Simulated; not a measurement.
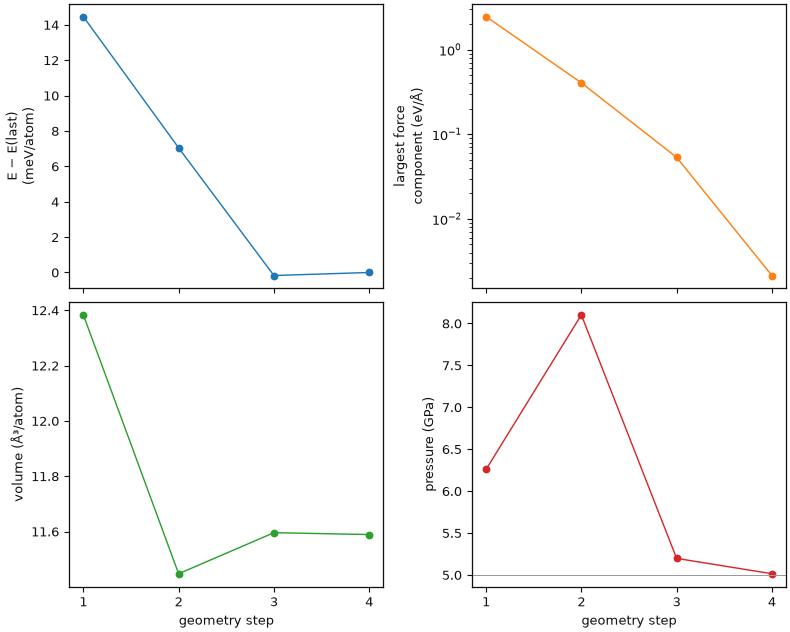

History of a geometry optimisation. CaCO3 (R-3c, 10 atoms in the cell); DFT, PAW plane waves, r2SCAN; cutoff 500 eV, 5×5×5 k-mesh, Gaussian smearing of 0.2023 eV. Atoms and cell relax. A closing SCF on a freshly chosen basis isn't drawn.

The optimisation met its thresholds at geometry 4, counting the start as the first. The energy fell by about 14 meV/atom from the first step to the last, with a rise at step 4. The target is 5 GPa, so the enthalpy and not the energy is minimised. The largest force component goes from about 2.5 eV/Å at the start to 2.1 × 10⁻³ eV/Å at the end. The volume shrinks from 12.38 to 11.59 Å³ per atom (−6.4 %), overshooting to 11.45 at step 2, as the pressure goes from 6.3 GPa to about 5 GPa.

Cost: the run behind this (10 atoms in its input) took 81 s on 2 threads of Arm Neoverse V1. The host was shared, so the time is rough. The program was a development build.
